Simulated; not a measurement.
CdS: geometry relaxation (part 3 of 3)

Continued. System: CdS (slab, 16 atoms in the cell). Method: DFT PBE+D3(BJ), scalar-relativistic, plane waves, PAW, no spin polarisation; cutoff 420 eV, 2×3×1 k-mesh, Gaussian smearing of 0.05 eV. The structure derives from an entry of the Crystallography Open Database. The input holds or restrains some coordinates. It belongs to a series of runs on one base structure; here: clean slab, lower planes held.

Geometry of the input (Å; fractional positions):
```
8.2751  0.0000  0.0000
0.0000  5.8514  0.0000
0.0000  0.0000  22.2063
Cd 0.2500  0.5000  0.3603
Cd 0.7500  0.5000  0.3603
S  0.5000  0.2500  0.3603
S  0.0000  0.2500  0.3603
Cd 0.5000  0.0000  0.4534
Cd 0.0000  0.0000  0.4534
S  0.7500  0.7500  0.4534
S  0.2500  0.7500  0.4534
Cd 0.7500  0.5000  0.5466
Cd 0.2500  0.5000  0.5466
S  0.0000  0.2500  0.5466
S  0.5000  0.2500  0.5466
Cd 0.0000  0.0000  0.6397
Cd 0.5000  0.0000  0.6397
S  0.2500  0.7500  0.6397
S  0.7500  0.7500  0.6397
```

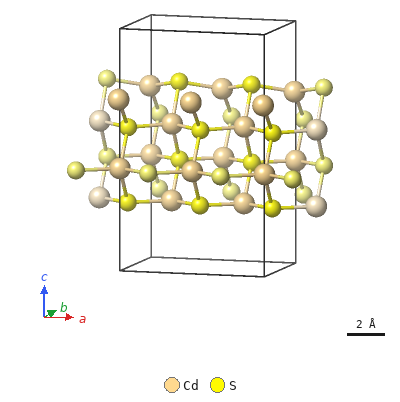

The geometry at step 3 of the log (ball-and-stick view of the cell of the calculation, with the vacuum cut short, seen slightly off an axis; neighbours outside the cell are drawn fainter).

Log, continued
```
  k-point 0: bands = ["-102.5183", "-102.5183", "-102.4245", "-102.4244", "-102.2941", "-102.2941", "-102.2431", "-102.2430", "-63.6728", "-63.6728", "-63.5929", "-63.5929", "-63.5521", "-63.5521", "-63.5369", "-63.5365", "-63.4537", "-63.4537", "-63.4338", "-63.4334", "-63.3778", "-63.3775", "-63.3717", "-63.3717", "-63.3478", "-63.3478", "-63.3246", "-63.3246", "-63.3154", "-63.3151", "-63.3050", "-63.3050", "-13.1888", "-12.8977", "-12.8963", "-12.8433", "-12.5119", "-12.3965", "-12.2480", "-12.1349", "-8.7576", "-8.7042", "-8.6831", "-8.6447", "-8.6041", "-8.5986", "-8.5974", "-8.5601", "-8.5465", "-8.5277", "-8.5159", "-8.5156", "-8.5064", "-8.5003", "-8.4717", "-8.4354", "-8.4234", "-8.4102", "-8.4081", "-8.3951", "-8.3606", "-8.3534", "-8.3503", "-8.3228", "-8.3082", "-8.3009", "-8.2774", "-8.2453", "-8.2355", "-8.2087", "-8.1809", "-8.1791", "-8.1536", "-8.1384", "-7.9931", "-7.9636", "-7.9195", "-7.8865", "-7.8566", "-7.7736", "-4.7035", "-4.6240", "-4.5776", "-4.4204", "-4.2646", "-4.1926", "-3.7011", "-3.1471", "-3.0262", "-2.8606", "-2.6997", "-2.5987", "-2.5680", "-2.4558", "-2.3404", "-2.2794", "-2.2229", "-1.9372", "-1.8092", "-1.4035", "-1.3483", "-1.1993", "-1.1796", "-0.9851", "0.3429", "1.5046", "1.7317", "2.2260", "2.7679", "2.9181", "3.0839", "3.2961", "3.4440", "3.5038", "3.5504", "3.8747", "3.9582", "4.0932", "4.3959", "4.5887", "5.1206", "5.3413", "5.4128", "5.4177", "5.7171"]
  k-point 1: bands = ["-102.5183", "-102.5183", "-102.4245", "-102.4244", "-102.2941", "-102.2941", "-102.2431", "-102.2430", "-63.6728", "-63.6728", "-63.5929", "-63.5929", "-63.5521", "-63.5521", "-63.5369", "-63.5366", "-63.4537", "-63.4537", "-63.4338", "-63.4334", "-63.3778", "-63.3775", "-63.3717", "-63.3717", "-63.3478", "-63.3478", "-63.3246", "-63.3246", "-63.3154", "-63.3151", "-63.3050", "-63.3050", "-13.0926", "-12.9328", "-12.8954", "-12.8426", "-12.5452", "-12.3961", "-12.2613", "-12.1352", "-8.7079", "-8.6704", "-8.6646", "-8.6274", "-8.6170", "-8.6140", "-8.5940", "-8.5657", "-8.5606", "-8.5546", "-8.5350", "-8.5208", "-8.5171", "-8.4973", "-8.4875", "-8.4601", "-8.4490", "-8.4209", "-8.4066", "-8.3874", "-8.3643", "-8.3566", "-8.3433", "-8.3291", "-8.3087", "-8.3080", "-8.2330", "-8.2322", "-8.1938", "-8.1826", "-8.1802", "-8.1728", "-8.1534", "-8.1463", "-7.9950", "-7.9463", "-7.9313", "-7.8690", "-7.7589", "-7.7481", "-5.0937", "-4.8830", "-4.8291", "-4.5399", "-4.5071", "-4.5004", "-3.6877", "-3.0084", "-2.9124", "-2.9024", "-2.7268", "-2.5249", "-2.2482", "-2.2299", "-2.1386", "-1.9822", "-1.9221", "-1.8009", "-1.7538", "-1.4620", "-1.4148", "-1.3609", "-1.3174", "-1.2164", "1.1197", "1.4490", "1.7860", "2.3318", "2.4726", "2.8905", "3.2054", "3.2139", "3.2787", "3.5312", "3.7152", "4.2226", "4.3826", "4.8040", "4.8089", "5.0782", "5.1792", "5.5011", "5.6167", "5.8083", "5.8699"]
  k-point 2: bands = ["-102.5183", "-102.5183", "-102.4245", "-102.4245", "-102.2941", "-102.2941", "-102.2430", "-102.2430", "-63.6728", "-63.6728", "-63.5929", "-63.5929", "-63.5521", "-63.5521", "-63.5367", "-63.5367", "-63.4537", "-63.4537", "-63.4336", "-63.4336", "-63.3777", "-63.3777", "-63.3717", "-63.3717", "-63.3478", "-63.3478", "-63.3246", "-63.3246", "-63.3152", "-63.3152", "-63.3050", "-63.3050", "-13.0635", "-13.0635", "-12.8493", "-12.8493", "-12.4553", "-12.4553", "-12.1915", "-12.1915", "-8.6798", "-8.6798", "-8.6346", "-8.6346", "-8.6107", "-8.6107", "-8.5913", "-8.5913", "-8.5194", "-8.5194", "-8.4923", "-8.4923", "-8.4889", "-8.4889", "-8.4733", "-8.4733", "-8.4626", "-8.4626", "-8.4410", "-8.4410", "-8.3948", "-8.3948", "-8.3793", "-8.3793", "-8.3079", "-8.3079", "-8.2683", "-8.2683", "-8.2190", "-8.2190", "-8.1959", "-8.1959", "-8.1551", "-8.1551", "-8.1196", "-8.1196", "-7.8353", "-7.8353", "-7.6790", "-7.6790", "-4.7258", "-4.7258", "-4.2852", "-4.2852", "-3.7521", "-3.7521", "-3.3107", "-3.3107", "-3.0064", "-3.0064", "-2.8050", "-2.8050", "-2.7491", "-2.7491", "-2.4618", "-2.4618", "-2.0258", "-2.0258", "-1.9508", "-1.9508", "-1.5836", "-1.5836", "-1.2717", "-1.2717", "1.2366", "1.2366", "2.1887", "2.1887", "2.8332", "2.8332", "3.4506", "3.4506", "3.9001", "3.9001", "4.0819", "4.0819", "4.4014", "4.4014", "4.5732", "4.5732", "4.8325", "4.8325", "5.1896", "5.1896", "5.6761"]
  k-point 3: bands = ["-102.5183", "-102.5183", "-102.4245", "-102.4245", "-102.2941", "-102.2941", "-102.2430", "-102.2430", "-63.6728", "-63.6728", "-63.5929", "-63.5929", "-63.5521", "-63.5521", "-63.5367", "-63.5367", "-63.4537", "-63.4537", "-63.4336", "-63.4336", "-63.3777", "-63.3777", "-63.3717", "-63.3717", "-63.3478", "-63.3478", "-63.3246", "-63.3246", "-63.3152", "-63.3152", "-63.3050", "-63.3050", "-13.0000", "-13.0000", "-12.8819", "-12.8819", "-12.4705", "-12.4705", "-12.1977", "-12.1977", "-8.6625", "-8.6625", "-8.6462", "-8.6462", "-8.6094", "-8.6094", "-8.5819", "-8.5819", "-8.5373", "-8.5373", "-8.5188", "-8.5188", "-8.4963", "-8.4963", "-8.4901", "-8.4901", "-8.4345", "-8.4345", "-8.4086", "-8.4086", "-8.3845", "-8.3845", "-8.3310", "-8.3310", "-8.2936", "-8.2936", "-8.2468", "-8.2468", "-8.2175", "-8.2175", "-8.1898", "-8.1898", "-8.1633", "-8.1633", "-8.0456", "-8.0456", "-7.8619", "-7.8619", "-7.8130", "-7.8130", "-4.7609", "-4.7609", "-4.4836", "-4.4836", "-3.9852", "-3.9852", "-3.6980", "-3.6980", "-2.9843", "-2.9843", "-2.7990", "-2.7990", "-2.4255", "-2.4255", "-2.1912", "-2.1912", "-2.0221", "-2.0221", "-1.8409", "-1.8409", "-1.5039", "-1.5039", "-1.2460", "-1.2460", "1.3798", "1.3798", "2.4932", "2.4932", "3.0492", "3.0492", "3.3517", "3.3517", "3.7010", "3.7010", "4.4779", "4.4779", "4.8870", "4.8870", "4.9639", "4.9639", "5.1833", "5.1833", "5.4497", "5.4497", "5.5270"]
--- Relaxed structure (5 steps of the walk, 5 accepted, 0 SCFs on fresh bases) ---
  F+E_penalty+E_count = -73263.20706239 eV   max|allowed force component| = 1.286e-2 eV/Å
  atoms:
    - { symbol: Cd, position: [0.25, 0.49999999999999994, 0.36025794059999994] }
    - { symbol: Cd, position: [0.75, 0.49999999999999994, 0.36025794059999994] }
    - { symbol: S, position: [0.5, 0.24999999999999997, 0.36025794059999994] }
    - { symbol: S, position: [0.0, 0.24999999999999997, 0.36025794059999994] }
    - { symbol: Cd, position: [0.5, 0.0, 0.4534193135] }
    - { symbol: Cd, position: [0.0, 0.0, 0.4534193135] }
    - { symbol: S, position: [0.75, 0.75, 0.4534193135] }
    - { symbol: S, position: [0.25, 0.75, 0.4534193135] }
    - { symbol: Cd, position: [0.75, 0.5047844487040366, 0.5505435479621981] }
    - { symbol: Cd, position: [0.25, 0.5047844487040366, 0.5505435479621981] }
    - { symbol: S, position: [0.0, 0.2535579374964047, 0.5469326110425562] }
    - { symbol: S, position: [0.5, 0.2535579374964047, 0.5469326110425562] }
    - { symbol: Cd, position: [0.0, -0.06347595740369354, 0.6212771965235739] }
    - { symbol: Cd, position: [0.5, -0.06347595740369354, 0.6212771965235739] }
    - { symbol: S, position: [0.25, 0.7294469476889504, 0.6477419093414606] }
    - { symbol: S, position: [0.75, 0.7294469476889504, 0.6477419093414606] }
```

Trajectory as extended XYZ (Å, eV, eV/Å), 5 frames, from step=1 to step=5
```
16
Lattice="8.2751 0.0000 0.0000 0.0000 5.8514 0.0000 0.0000 0.0000 22.2063" Properties=species:S:1:pos:R:3:forces:R:3 step=1 energy=-73262.51253
Cd    2.0688    2.9257    8.0000    0.0000  -0.8264   0.8041
Cd    6.2063    2.9257    8.0000    0.0000  -0.8264   0.8041
S     4.1375    1.4628    8.0000    0.0000   0.4529  -0.6282
S     0.0000    1.4628    8.0000    0.0000   0.4529  -0.6282
Cd    4.1375    0.0000   10.0688    0.0000   0.1286  -0.0966
Cd    0.0000    0.0000   10.0688    0.0000   0.1286  -0.0966
S     6.2063    4.3885   10.0688    0.0000   0.2448  -0.3203
S     2.0688    4.3885   10.0688    0.0000   0.2448  -0.3203
Cd    6.2063    2.9257   12.1375    0.0000   0.1286   0.0964
Cd    2.0688    2.9257   12.1375    0.0000   0.1286   0.0964
S     0.0000    1.4628   12.1375    0.0000   0.2448   0.3206
S     4.1375    1.4628   12.1375    0.0000   0.2448   0.3206
Cd    0.0000    0.0000   14.2063    0.0000  -0.8263  -0.8042
Cd    4.1375    0.0000   14.2063    0.0000  -0.8263  -0.8042
S     2.0688    4.3885   14.2063    0.0000   0.4529   0.6283
S     6.2063    4.3885   14.2063    0.0000   0.4529   0.6283
16
Lattice="8.2751 0.0000 0.0000 0.0000 5.8514 0.0000 0.0000 0.0000 22.2063" Properties=species:S:1:pos:R:3:forces:R:3 step=2 energy=-73262.98023
Cd    2.0688    2.9257    8.0000    0.0000  -0.8560   0.7988
Cd    6.2063    2.9257    8.0000    0.0000  -0.8560   0.7988
S     4.1375    1.4628    8.0000    0.0000   0.4712  -0.6433
S     0.0000    1.4628    8.0000    0.0000   0.4712  -0.6433
Cd    4.1375    0.0000   10.0688    0.0000   0.2727   0.0016
Cd    0.0000    0.0000   10.0688    0.0000   0.2727   0.0016
S     6.2063    4.3885   10.0688    0.0000   0.2666  -0.2199
S     2.0688    4.3885   10.0688    0.0000   0.2666  -0.2199
Cd    6.2063    2.9747   12.1811    0.0000   0.0831   0.1883
Cd    2.0688    2.9747   12.1811    0.0000   0.0831   0.1883
S     0.0000    1.5091   12.1498    0.0000   0.0211   0.1168
S     4.1375    1.5091   12.1498    0.0000   0.0211   0.1168
Cd    0.0000   -0.1298   14.0611    0.0000  -0.3366  -0.4990
Cd    4.1375   -0.1298   14.0611    0.0000  -0.3366  -0.4990
S     2.0688    4.3759   14.3149    0.0000   0.0782   0.2563
S     6.2063    4.3759   14.3149    0.0000   0.0782   0.2563
16
Lattice="8.2751 0.0000 0.0000 0.0000 5.8514 0.0000 0.0000 0.0000 22.2063" Properties=species:S:1:pos:R:3:forces:R:3 step=3 energy=-73263.17071
Cd    2.0688    2.9257    8.0000    0.0000  -0.8725   0.7986
Cd    6.2063    2.9257    8.0000    0.0000  -0.8725   0.7986
S     4.1375    1.4628    8.0000    0.0000   0.4804  -0.6558
S     0.0000    1.4628    8.0000    0.0000   0.4804  -0.6558
Cd    4.1375    0.0000   10.0688    0.0000   0.3097  -0.0316
Cd    0.0000    0.0000   10.0688    0.0000   0.3097  -0.0316
S     6.2063    4.3885   10.0688    0.0000   0.2115  -0.0864
S     2.0688    4.3885   10.0688    0.0000   0.2115  -0.0864
Cd    6.2063    2.9914   12.2253    0.0000   0.0038   0.0815
Cd    2.0688    2.9914   12.2253    0.0000   0.0038   0.0815
S     0.0000    1.5184   12.1463    0.0000  -0.0320   0.0162
S     4.1375    1.5184   12.1463    0.0000  -0.0320   0.0162
Cd    0.0000   -0.2495   13.9074    0.0000  -0.1085  -0.1996
Cd    4.1375   -0.2495   13.9074    0.0000  -0.1085  -0.1996
S     2.0688    4.3360   14.3764    0.0000   0.0077   0.0769
S     6.2063    4.3360   14.3764    0.0000   0.0077   0.0769
16
Lattice="8.2751 0.0000 0.0000 0.0000 5.8514 0.0000 0.0000 0.0000 22.2063" Properties=species:S:1:pos:R:3:forces:R:3 step=4 energy=-73263.20649
Cd    2.0688    2.9257    8.0000    0.0000  -0.8739   0.7984
Cd    6.2063    2.9257    8.0000    0.0000  -0.8739   0.7984
S     4.1375    1.4628    8.0000    0.0000   0.4780  -0.6622
S     0.0000    1.4628    8.0000    0.0000   0.4780  -0.6622
Cd    4.1375    0.0000   10.0688    0.0000   0.2631  -0.1430
Cd    0.0000    0.0000   10.0688    0.0000   0.2631  -0.1430
S     6.2063    4.3885   10.0688    0.0000   0.1263  -0.0117
S     2.0688    4.3885   10.0688    0.0000   0.1263  -0.0117
Cd    6.2063    2.9577   12.2311    0.0000  -0.0198  -0.0259
Cd    2.0688    2.9577   12.2311    0.0000  -0.0198  -0.0259
S     0.0000    1.4863   12.1373    0.0000   0.0145   0.0303
S     4.1375    1.4863   12.1373    0.0000   0.0145   0.0303
Cd    0.0000   -0.3645   13.7936    0.0000  -0.0251   0.0106
Cd    4.1375   -0.3645   13.7936    0.0000  -0.0251   0.0106
S     2.0688    4.2708   14.3852    0.0000   0.0369   0.0036
S     6.2063    4.2708   14.3852    0.0000   0.0369   0.0036
16
Lattice="8.2751 0.0000 0.0000 0.0000 5.8514 0.0000 0.0000 0.0000 22.2063" Properties=species:S:1:pos:R:3:forces:R:3 step=5 energy=-73263.20706
Cd    2.0688    2.9257    8.0000    0.0000  -0.8722   0.7983
Cd    6.2063    2.9257    8.0000    0.0000  -0.8722   0.7983
S     4.1375    1.4628    8.0000    0.0000   0.4764  -0.6589
S     0.0000    1.4628    8.0000    0.0000   0.4764  -0.6589
Cd    4.1375    0.0000   10.0688    0.0000   0.2772  -0.1204
Cd    0.0000    0.0000   10.0688    0.0000   0.2772  -0.1204
S     6.2063    4.3885   10.0688    0.0000   0.1271  -0.0193
S     2.0688    4.3885   10.0688    0.0000   0.1271  -0.0193
Cd    6.2063    2.9537   12.2255    0.0000  -0.0104   0.0021
Cd    2.0688    2.9537   12.2255    0.0000  -0.0104   0.0021
S     0.0000    1.4837   12.1454    0.0000   0.0031  -0.0090
S     4.1375    1.4837   12.1454    0.0000   0.0031  -0.0090
Cd    0.0000   -0.3714   13.7963    0.0000  -0.0129   0.0094
Cd    4.1375   -0.3714   13.7963    0.0000  -0.0129   0.0094
S     2.0688    4.2683   14.3840    0.0000   0.0117  -0.0023
S     6.2063    4.2683   14.3840    0.0000   0.0117  -0.0023
```

Summary

- outcome: converged under the restraints of the input
- electrons treated: 208
- free energy: −73263.2071 eV
- vacuum level above the Fermi level, top face: 5.24 eV
- vacuum level above the Fermi level, bottom face: 4.61 eV
- Fermi energy: −0.321 eV
- gap on the k-point mesh: 1.33 eV
- final volume: 1075.24 Å³
- vacuum level above the Fermi level (upper face): 5.24 eV
- largest force (length of the vector) at the end, held atoms and coordinates included: 1.182 eV/Å
- hardware: 4 threads of Intel Xeon @ 2.50GHz (Skylake/Cascade Lake), 16 GiB of memory available, shared host
- wall time: 71 s (CPU time 3.8 min)
- peak memory: 2.2 GiB

The program warns: the exchange-correlation potential is rough where the density is thin.
